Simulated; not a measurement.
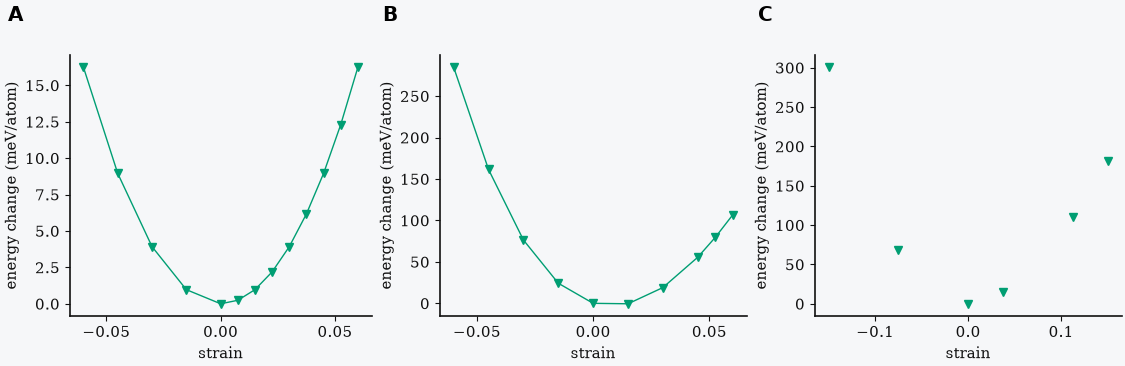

Each panel shows the energy change against strain for one of these solids: HfN, Fm-3m (No. 225), 11.5 Å³/atom, strain pattern [1, 1, 0, 0, 0, 0]; Pt, Fm-3m (No. 225), 15.0 Å³/atom, strain pattern [0, 0, 0, 0, 0, 1]; TiAl₃, I4/mmm (No. 139), 15.9 Å³/atom, strain pattern [0, 0, 1, 0, 0, 0].

Computed with an electronic-structure code: homogeneous strain of a crystal along one Voigt pattern with engineering shear, fractional coordinates fixed, by plane-wave density functional theory with PAW datasets, free energies less that of the undisturbed cell, pressure positive in compression; scalar-relativistic. Level: PBE, no spin polarisation.

Question: Which panel belongs to which solid?

Answer: A is Pt (energy change from 0.00 meV/atom to 16.24 meV/atom); B is HfN (energy change from −1 meV/atom to 285 meV/atom); C is TiAl₃ (energy change from 0 meV/atom to 301 meV/atom).

For HfN, limits of the calculation: no spin polarisation, a magnetic state may lie lower; reference crystal is not relaxed.

For Pt, limits of the calculation: reference crystal is not relaxed.

Timing: 25 of the runs behind this (PBE single point) needed 4.1 to 60 s of wall time each (median 28 s), on one thread of Arm Neoverse V1 or Intel Xeon at 2.5 GHz (Skylake/Cascade Lake). The hosts were shared, and the program was a development build.
